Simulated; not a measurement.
# Two runs on I

System: I (1 atom in the cell).
Method of run A: Kohn-Sham DFT of a periodic cell, PBE, all-electron LAPW, scalar-relativistic, no spin polarisation.

The structure derives from a Materials Project entry. Text and figures count atoms from 1; the logs count them from 0 in places.

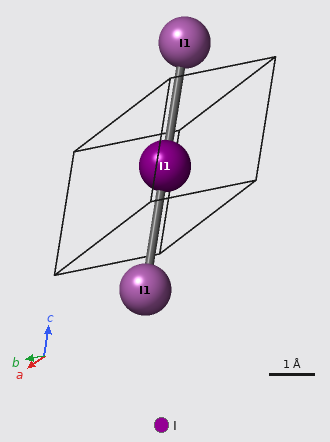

Fig. 1: The structure (ball-and-stick view of the cell of the calculation, seen at an oblique angle; neighbours outside the cell are drawn fainter; atoms are numbered from 1 in the order of the input). Near neighbours in the crystal (not all of them lie inside the picture): I has 2 I at 2.82 Å.

## Input file, run A
```yaml
crystal:
  lattice:
    - [2.4865290481, -3.630958298, 0.0]
    - [2.4865290481, 3.630958298, 0.0]
    - [-1.5877864743, 0.0, 2.3324903252]
  atoms:
    - { symbol: I, position: [0.5, 0.5, 0.5] }
kpoints:
  mp_grid: { grid: [7, 7, 11] }
scf:
  occupations: { method: fermi_dirac, width: 0.05 }
hamiltonian:
  xc: pbe
  pseudopotentials: { kind: all_electron, lapw: { basis_error: 0.0005 } }
output:
  forces: true
  stress: true
  eigenvalues: true
```

Command:
```bash
dft run input.yaml --threads 1 --pin off --max-ram 3072MiB --backend cpu --events-out ev --progress --plain --runs-dir out
```

Hardware: 1 thread of AMD EPYC (Zen 5), 16 GiB of memory available, shared host.

## Output, shortened to warnings, some set-up lines, iterations and results (run A)
```
Basis set: ecut = 258.0131502428057 eV, 399 PW (Γ), exchange–correlation at level 2
Symmetry: 4 space group operations
k-points: 156 of 539
Initial density: superposition of atomic densities (chi_scale 0.1, normalization cell)
[...]
SCF iter   1: F=—  HF=-193641.792299 eV  |F-HF|=—  |Δ(HF+E_count)|=         —  Δρ=1.38e-2  dr2=1.12e-1  ethr=4.53e-4  ⟨swp⟩=2.8  Hψ=17529  notcnv=0
SCF iter   2: F=—  HF=-193641.745543 eV  |F-HF|=—  |Δ(HF+E_count)|=   4.68e-2  Δρ=8.41e-3  dr2=4.59e-2  ethr=4.48e-4  ⟨swp⟩=2.1  Hψ=7963  notcnv=0
SCF iter   3: F=—  HF=-193641.723599 eV  |F-HF|=—  |Δ(HF+E_count)|=   2.19e-2  Δρ=6.52e-4  dr2=1.59e-4  ethr=6.39e-7  ⟨swp⟩=2.4  Hψ=13713  notcnv=0
SCF iter   4: F=—  HF=-193641.724468 eV  |F-HF|=—  |Δ(HF+E_count)|=         —  Δρ=1.22e-4  dr2=7.60e-6  ethr=6.36e-7  ⟨swp⟩=3.0  Hψ=7710  notcnv=0
SCF iter   5: F=—  HF=-193641.724446 eV  |F-HF|=—  |Δ(HF+E_count)|=   2.18e-5  Δρ=4.20e-5  dr2=7.86e-7  ethr=3.04e-8  ⟨swp⟩=3.0  Hψ=7554  notcnv=0
SCF iter   6: F=—  HF=-193641.724446 eV  |F-HF|=—  |Δ(HF+E_count)|=   4.18e-7  Δρ=6.36e-6  dr2=3.52e-8  ethr=3.14e-9  ⟨swp⟩=3.0  Hψ=7710  notcnv=0
SCF iter   7: F=-193641.724446 eV  HF=-193641.724446 eV  |F-HF|=4.74e-9  |Δ(HF+E_count)|=   1.06e-7  Δρ=2.38e-6  dr2=2.79e-9  ethr=1.41e-10  ⟨swp⟩=2.2  Hψ=7329  notcnv=0
SCF 1 converged in 7 iterations: F = -193641.724446 eV  dr2 = 2.79e-9
SCF converged after 7 iterations
Free energy (F): -193641.724446 eV
Harris-Foulkes:  -193641.724446 eV  (|F-HF|=4.74e-9)
Internal energy: -193641.720984 eV  (E = F + TS)
E sigma→0 (E₀):  -193641.722715 eV
Entropy (-TS):   -0.003463 eV (-3.463 meV/atom)
Fermi energy:    6.753682 eV
--- Per-component energies (eV) ---
  E_band       = -1400.616434
  E_kinetic    = 204945.792833
  E_xc         = -4940.191176
  E_electrostatic = -393647.322640  (all electrons and nuclei)
  E_smearing   = -0.003463  (= −TS)
  E_closure    = 0.000000  (closes the sum)
  E_atoms      = -193640.378522  (free atoms, spherical and without spin; not in F)
  Σ components = -193641.724446   (vs F -193641.724446, Δ=0.00e0)
  Basis errors (estimates in eV, not in F): energy 3.2e-4 per atom: plane waves 3.0e-4 (1.6e-4 summed), levels above the bands 2.8e-89, relativity 3.0e-8, radial functions 1.8e-5, core shells 2.3e-9; eigenvalues (radial functions only) 9.2e-7; not estimated: angular momenta, meshes, grids; target …
--- Forces (eV/Å), atoms counted from 1 ---
  atom   1  I      0.00000000     0.00000000     0.00000000
  max |Σ_I F_I| component: 0.00e0 eV/Å
--- Stress (GPa, compression-positive) ---
        2.781321       0.000000      -2.587067
        0.000000       1.144342       0.000000
       -2.587067       0.000000       4.733653
  P = ⅓ Tr σ = 2.8864 GPa (28.864 kbar)
```

The input of run B differs as follows (lines with − go, lines with + come):
```diff
-    - [2.4865290481, -3.630958298, 0.0]
-    - [2.4865290481, 3.630958298, 0.0]
-    - [-1.5877864743, 0.0, 2.3324903252]
+    - [2.504040393, -3.6565292694, 0.0]
+    - [2.504040393, 3.6565292694, 0.0]
+    - [-1.5989684376, 0.0, 2.3489168547]
```

Predict how the results change.

With the same functional and potentials, run B lies 14.3 meV per atom lower. The pressure goes from 2.89 to 2.23 GPa. The volume per atom goes from 42.12 to 43.01 Å³. The cell is scaled evenly with the atoms at fixed fractional positions, so −ΔP/Δ ln V estimates the bulk modulus midway between the two volumes: about 31 GPa. The number of SCF iterations is the same.

## Output, shortened to warnings, some set-up lines, iterations and results (run B)
```
Basis set: ecut = 253.10790696056674 eV, 399 PW (Γ), exchange–correlation at level 2
Symmetry: 4 space group operations
k-points: 156 of 539
Initial density: superposition of atomic densities (chi_scale 0.1, normalization cell)
[...]
SCF iter   1: F=—  HF=-193641.809233 eV  |F-HF|=—  |Δ(HF+E_count)|=         —  Δρ=1.37e-2  dr2=1.15e-1  ethr=4.65e-4  ⟨swp⟩=2.7  Hψ=17510  notcnv=0
SCF iter   2: F=—  HF=-193641.760547 eV  |F-HF|=—  |Δ(HF+E_count)|=   4.87e-2  Δρ=8.37e-3  dr2=4.71e-2  ethr=4.59e-4  ⟨swp⟩=2.1  Hψ=7964  notcnv=0
SCF iter   3: F=—  HF=-193641.737844 eV  |F-HF|=—  |Δ(HF+E_count)|=   2.27e-2  Δρ=6.60e-4  dr2=1.61e-4  ethr=6.48e-7  ⟨swp⟩=2.3  Hψ=13723  notcnv=0
SCF iter   4: F=—  HF=-193641.738736 eV  |F-HF|=—  |Δ(HF+E_count)|=         —  Δρ=1.40e-4  dr2=1.11e-5  ethr=6.46e-7  ⟨swp⟩=3.0  Hψ=7712  notcnv=0
SCF iter   5: F=—  HF=-193641.738712 eV  |F-HF|=—  |Δ(HF+E_count)|=   2.36e-5  Δρ=4.82e-5  dr2=1.13e-6  ethr=4.43e-8  ⟨swp⟩=2.9  Hψ=7487  notcnv=0
SCF iter   6: F=—  HF=-193641.738712 eV  |F-HF|=—  |Δ(HF+E_count)|=   3.83e-7  Δρ=8.59e-6  dr2=6.45e-8  ethr=4.51e-9  ⟨swp⟩=3.0  Hψ=7709  notcnv=0
SCF iter   7: F=-193641.738712 eV  HF=-193641.738712 eV  |F-HF|=7.86e-9  |Δ(HF+E_count)|=   1.64e-7  Δρ=3.35e-6  dr2=6.29e-9  ethr=2.58e-10  ⟨swp⟩=2.1  Hψ=7301  notcnv=0
SCF 1 converged in 7 iterations: F = -193641.738712 eV  dr2 = 6.29e-9
SCF converged after 7 iterations
Free energy (F): -193641.738712 eV
Harris-Foulkes:  -193641.738712 eV  (|F-HF|=7.86e-9)
Internal energy: -193641.734776 eV  (E = F + TS)
E sigma→0 (E₀):  -193641.736744 eV
Entropy (-TS):   -0.003936 eV (-3.936 meV/atom)
Fermi energy:    6.439858 eV
--- Per-component energies (eV) ---
  E_band       = -1407.000680
  E_kinetic    = 204945.339445
  E_xc         = -4940.079785
  E_electrostatic = -393646.994435  (all electrons and nuclei)
  E_smearing   = -0.003936  (= −TS)
  E_closure    = 0.000000  (closes the sum)
  E_atoms      = -193640.378522  (free atoms, spherical and without spin; not in F)
  Σ components = -193641.738712   (vs F -193641.738712, Δ=0.00e0)
  Basis errors (estimates in eV, not in F): energy 3.2e-4 per atom: plane waves 3.0e-4 (1.6e-4 summed), levels above the bands 2.0e-89, relativity 3.5e-8, radial functions 1.9e-5, core shells 2.2e-9; eigenvalues (radial functions only) 9.0e-7; not estimated: angular momenta, meshes, grids; target …
--- Forces (eV/Å), atoms counted from 1 ---
  atom   1  I     -0.00000000     0.00000000     0.00000000
  max |Σ_I F_I| component: 1.97e-31 eV/Å
--- Stress (GPa, compression-positive) ---
        2.130526       0.000000      -1.899882
        0.000000       1.015455      -0.000000
       -1.899882      -0.000000       3.546586
  P = ⅓ Tr σ = 2.2309 GPa (22.309 kbar)
```

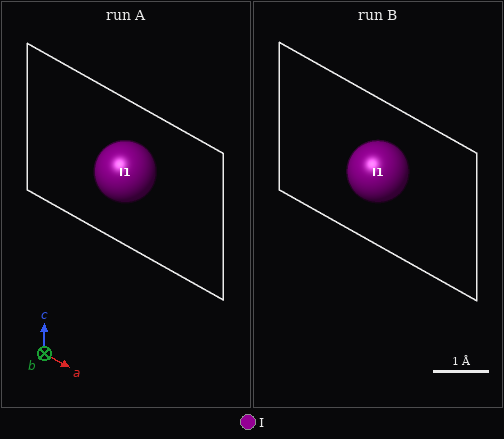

Fig. 2: The two input geometries at one scale (ball-and-stick view of the cell of the calculation, along the b axis). The atoms keep their places relative to the cell (all moves are under 0.005 Å). Cell: a = b 4.401 → 4.432 Å (+0.7 %), c 2.822 → 2.841 Å (+0.7 %). Volume +2.1 %. Among the contacts that change: I1–I1 2.822 → 2.841 Å.

## The two runs side by side

| quantity | run A | run B |
| --- | --- | --- |
| outcome | converged | converged |
| free energy per atom (eV) | −193641.7244 | −193641.7387 |
| energy per atom, smearing taken to zero (eV) | −193641.7227 | −193641.7367 |
| gap on the mesh (eV) | 0.00 | 0.00 |
| pressure (GPa) | 2.89 | 2.23 |
| volume per atom (Å³) | 42.12 | 43.01 |
| largest force (eV/Å) | 0.000 | 0.000 |
| SCF iterations | 7 | 7 |
| irreducible k-points | 156 | 156 |
| plane waves at Γ | 399 | 399 |
| wall time (shared host) | 5.8 s | 5.7 s |

For both runs: The cell holds an odd number of electrons but the run has no spin polarisation.
